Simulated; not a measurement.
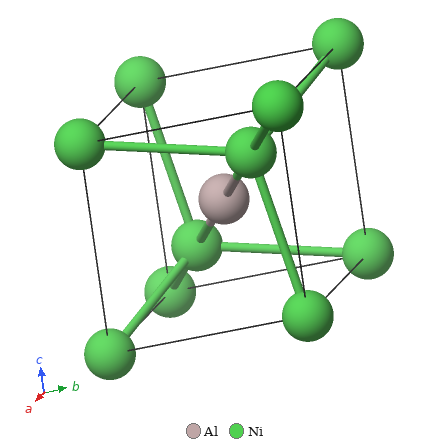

System: AlNi₃, space group Fm-3m (No. 225). The picture shows the cell.

The given structure:
```yaml
crystal:
  lattice:
    - [0.00000, 2.79841, 2.79841]
    - [2.79841, 0.00000, 2.79841]
    - [2.79841, 2.79841, 0.00000]
  atoms:
    - { symbol: Al, position: [0.50000, 0.50000, 0.50000] }
    - { symbol: Ni, position: [0.25000, 0.25000, 0.25000] }
    - { symbol: Ni, position: [0.00000, 0.00000, 0.00000] }
    - { symbol: Ni, position: [0.75000, 0.75000, 0.75000] }
```

Displacement pattern for amplitude 1 (x, y, z for each atom, in the order of the cell):
```csv
atom,x,y,z
Al1,0.00,0.00,0.00
Ni2,0.00,1.00,0.00
Ni3,0.00,0.00,0.00
Ni4,0.00,-1.00,0.00
```

Method: a normal mode of the cell frozen into a crystal at growing amplitude, by plane-wave density functional theory with PAW datasets, free energies less that of the undisturbed cell; scalar-relativistic. Level: PBEsol, no spin polarisation.

```csv
setting,value
wave cutoff,420 eV
k mesh,14×14×14
occupations,Gaussian
smearing width,0.15 eV
k shift,"(0, 0, 0) (mesh steps)"
start,relaxed
```

The points at mode amplitude −0.225, −0.075, 0.15 and 0.3 follow from computed ones by symmetry.

Describe the result: the energy change and force along the mode against mode amplitude. The mode amplitude takes the values −0.3000, −0.2250, −0.1500, −0.0750, 0.0000, 0.0375, 0.0750, 0.1125, 0.1500, 0.1875, 0.2250, 0.2625, 0.3000 Å.

The energy rises on both sides of the starting structure, which is therefore the lowest of these points. The energy change is 936.4 meV/cell at mode amplitude −0.3000 Å and 936.4 meV/cell at 0.3000 Å; the lowest computed point is at mode amplitude 0.0000 Å (0.0 meV/cell). The force along the mode falls from 8.0 eV/Å at mode amplitude −0.3000 Å to −8.0 eV/Å at 0.3000 Å, and changes sign near 0.000 Å. The harmonic force constant k (E = k x²/2 near the start) is 15.5 eV/Å². The phonon wavenumber is 189 cm⁻¹.

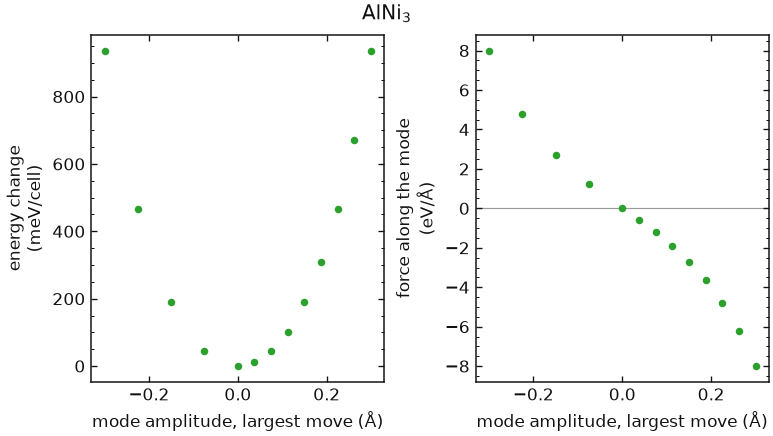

Note: no spin polarisation, a magnetic state may lie lower.

Run times: 9 of the runs behind this (PBEsol single point; inputs of 4 atoms) took 5 to 19 s of wall time each (median 16 s), on 1 to 2 threads of Intel Xeon 6975P-C (Granite Rapids) or Intel Xeon Platinum 8488C (Sapphire Rapids). Launch command of the longest: `dft run input.yaml --threads 2 --pin off --max-ram 5120MiB --backend cpu --events-out ev --progress --plain --runs-dir out`. The hosts were shared, so the times are rough. The program was a development build.
